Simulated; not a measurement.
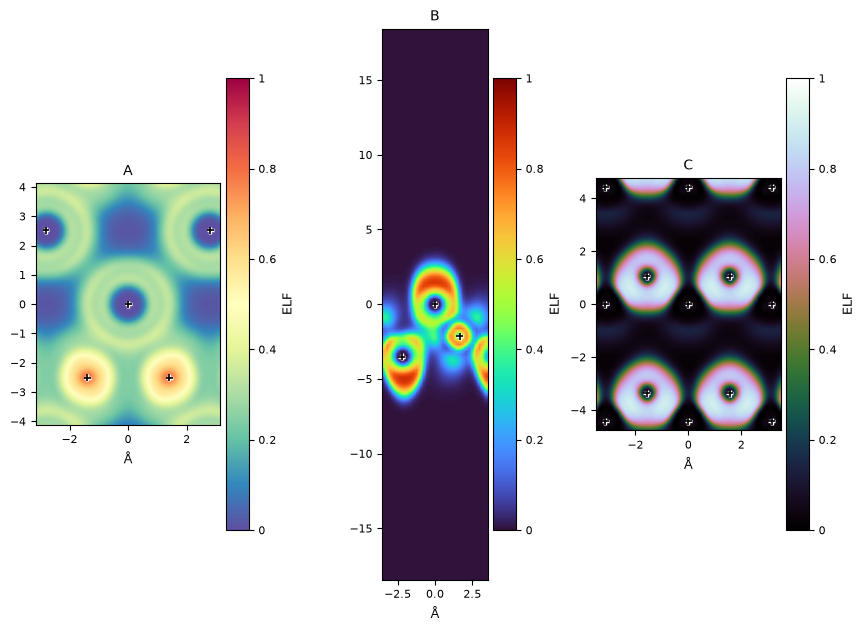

The electron localisation function of 3 systems, each on a plane through atoms (crosses mark nuclei in the plane).

Level of theory: DFT r2SCAN, scalar-relativistic, plane waves, PAW.

System 1: AlGaN₂, the (100) plane of the conventional cell. Space group Pm; a structure from a database of computed crystals, not necessarily the ambient phase; changed on purpose from its base cell (all N atoms moved +0.062 Å, as atom 3 along Cartesian [1 0 0]); not relaxed (largest force 1.0 eV/Å).

```
CELL_PARAMETERS angstrom
3.14088 0.00000 0.00000
0.00000 3.14088 0.00000
0.00000 0.00000 4.42384
ATOMIC_POSITIONS crystal
Al 0.50000 0.50000 0.50000
Ga 0.00000 0.00000 0.00000
N 0.51990 0.00000 0.73826
N 0.01990 0.50000 0.26174
```

System 2: Te₂Mo, the (010) plane of the conventional cell. Space group P2₁/m; a cell that goes back to a database of computed crystals (as listed there, or changed since), not necessarily the ambient phase; computed without spin polarisation.

```xyz
6
Lattice="6.3616 0.0000 0.0000 0.0000 3.4804 0.0000 -0.0857 0.0000 36.1759" Properties=species:S:1:pos:R:3 pbc="T T T"
Te    0.4655    2.6103   16.0429
Te    5.8104    0.8701   20.1330
Te    3.5915    0.8701   16.6156
Te    2.6844    2.6103   19.5603
Mo    5.1648    2.6103   18.1795
Mo    1.1110    0.8701   17.9964
```

System 3: SnAu, the (110) plane of the conventional cell. Space group P6₃/mmc.

```yaml
crystal:
  lattice:
    - [4.35531, 0.00000, 0.00000]
    - [-2.17766, 3.77181, 0.00000]
    - [0.00000, 0.00000, 5.60702]
  atoms:
    - { symbol: Sn, position: [0.33333, 0.66667, 0.25000] }
    - { symbol: Sn, position: [0.66667, 0.33333, 0.75000] }
    - { symbol: Au, position: [0.00000, 0.00000, 0.00000] }
    - { symbol: Au, position: [0.00000, 0.00000, 0.50000] }
```

Question: Which map belongs to which system?

Answer: Panel A is system 3, SnAu: the plane holds Sn and Au. Au–Au (2.80 Å): the ELF is about 0.25 at the midpoint; no shared electron pair shows on this line. Panel B is system 2, Te₂Mo: the plane holds Te and Mo. Te–Mo (2.71 Å): the ELF is about 0.45 at the midpoint. Panel C is system 1, AlGaN₂: the plane holds Al and N. Al–N (1.89 Å): the ELF peaks at about 0.90 between the atoms: a polar covalent bond.

Wall time of the runs: r2SCAN single point (2 runs, 4 to 6 atoms), 31 s to 3.8 min each on one thread of Intel Xeon Platinum 8259CL (Skylake/Cascade Lake); r2SCAN cell relaxation (4 atoms), 4.4 min on one thread of Arm Neoverse V1. Launch command: `dft run input.yaml --threads 1 --pin off --max-ram 2560MiB --backend cpu --events-out ev --progress --plain --runs-dir out`. Each time covers all that its run computed. The hosts were shared, and the program was a development build.
